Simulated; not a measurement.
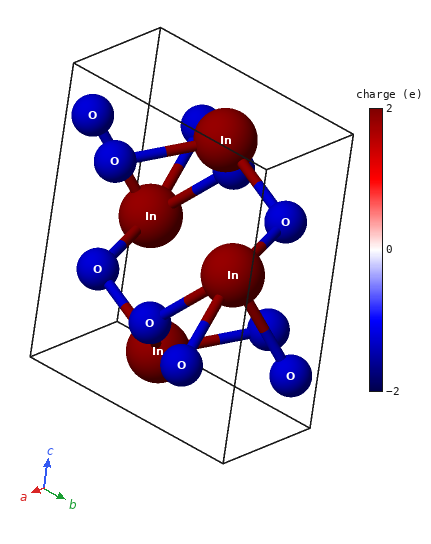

This ball-and-stick model is shown slightly off an axis. The wireframe shows the simulation cell. The atoms of this In₂O₃ cell are coloured by their Bader charge.

Electronic-structure method: DFT, PAW plane waves, PBE. Parameters: a 420 eV plane-wave basis, a 6×6×6 k-point grid, Fermi-Dirac smearing of 0.1 eV, no spin polarisation.

### What do the colours say about charge transfer?

Most positive: In; most negative: O. Charges: about In +1.9 e; O -1.2 e.

About the cell: it is a structure as deposited in the Crystallography Open Database, scaled to 100.4 % of the listed volume, and it is unrelaxed. It was the input of a calculation with the program.

At this level of theory the cell isn't at rest (compressed, at 8 GPa), so its distances can differ from those at equilibrium, the more so the softer the solid.

Run time: the run behind this (10 atoms in its input) took 1.8 min (wall time) on one thread (processor not recorded). The program was a development build.
